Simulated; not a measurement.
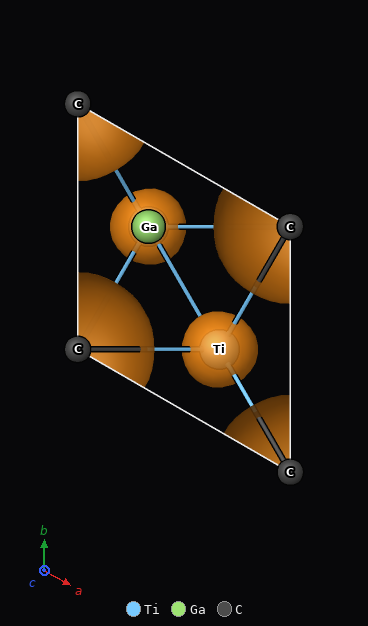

Ti2GaC. Density of the Kohn–Sham states from −5.8 to −2.9 eV about the Fermi level (the middle third of the occupied valence band), scaled to one electron a cell: orange surface at 0.02 1/Å³, in the conventional cell seen along the c axis.

Space group P6_3/mmc. The cell comes from a database of computed structures, not from a measurement.

Method: DFT PBE, scalar-relativistic, plane waves, PAW.

Core electrons are frozen (PAW), so the fields are smoothed inside the atomic spheres.

What is the character of these states?

Answer. Projected on a minimal set of atomic orbitals (Löwdin), they are C 2p (40 %), Ti 3d (30 %) and Ga 4s (15 %). In space (atomic cells sized by Bader volumes) the density divides as C about 45 %, Ti about 35 % and Ga about 25 %.

Time and hardware: of two timed runs behind this (inputs of 8 atoms), the shorter needed 22 s of wall time and the longer 62 s, on 2 threads of Arm Neoverse N1. The hosts were shared with other jobs. The program was a development build.
